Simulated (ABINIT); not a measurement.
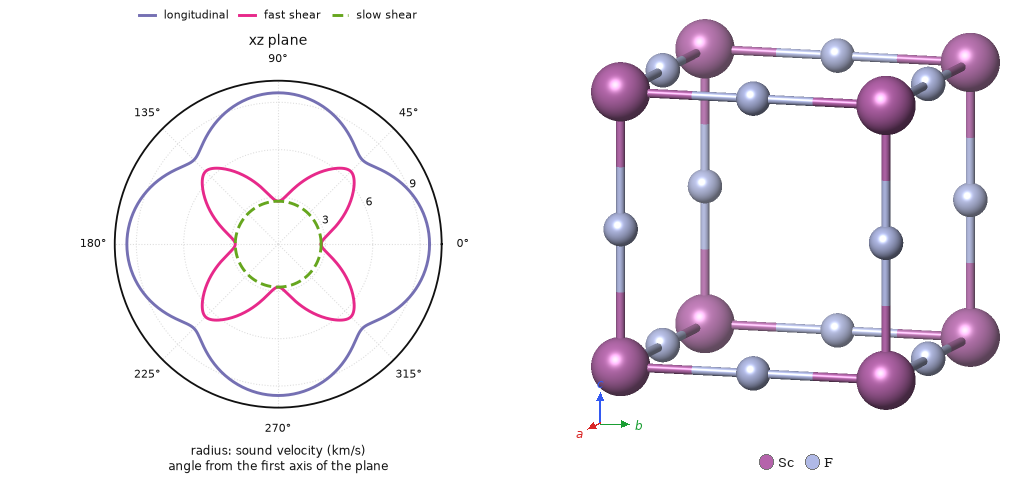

Caption: Sound velocities against the direction of travel in the xz plane, from the elastic constants and the density for ScF₃, space group Pm-3m (No. 221). The cell is drawn beside the plot.

Along x the longitudinal wave runs at 9.60 km/s and the transverse ones at 2.73 and 2.73 km/s, the same along y and z; along x + y they run at 7.56, 6.52 and 2.73 km/s (density 2.53 g/cm³). Over all directions E runs from 53 to 231 GPa, a ratio of 4.4, a strong anisotropy. E is 231 GPa along x, y and z alike, and 53 GPa along the body diagonal x + y + z. The Hill averages are K = 90 GPa and G = 41 GPa; K/G = 2.18.

How it was computed, with ABINIT 10.8.3: plane-wave DFT, no spin polarisation; elastic constants in Voigt order on the axes of the given cell. Level: PBE.

```csv
setting,value
k mesh,6×6×6
occupations,fixed
potentials,PseudoDojo NC SR PBE v0.4.1 standard
wave cutoff,1143 eV
program settings,cutoff over hint 1
```

The given structure:
```yaml
crystal:
  lattice:
    - [4.05973, 0.00000, 0.00000]
    - [0.00000, 4.05973, 0.00000]
    - [0.00000, 0.00000, 4.05973]
  atoms:
    - { symbol: Sc, position: [0.00000, 0.00000, 0.00000] }
    - { symbol: F, position: [0.00000, 0.00000, 0.50000] }
    - { symbol: F, position: [0.00000, 0.50000, 0.00000] }
    - { symbol: F, position: [0.50000, 0.00000, 0.00000] }
```

Run time: the PBE elastic-constant run behind this (4 atoms in its input) took 18 min (wall time) on 4 MPI ranks of Arm Neoverse N1. The host was shared with other jobs.
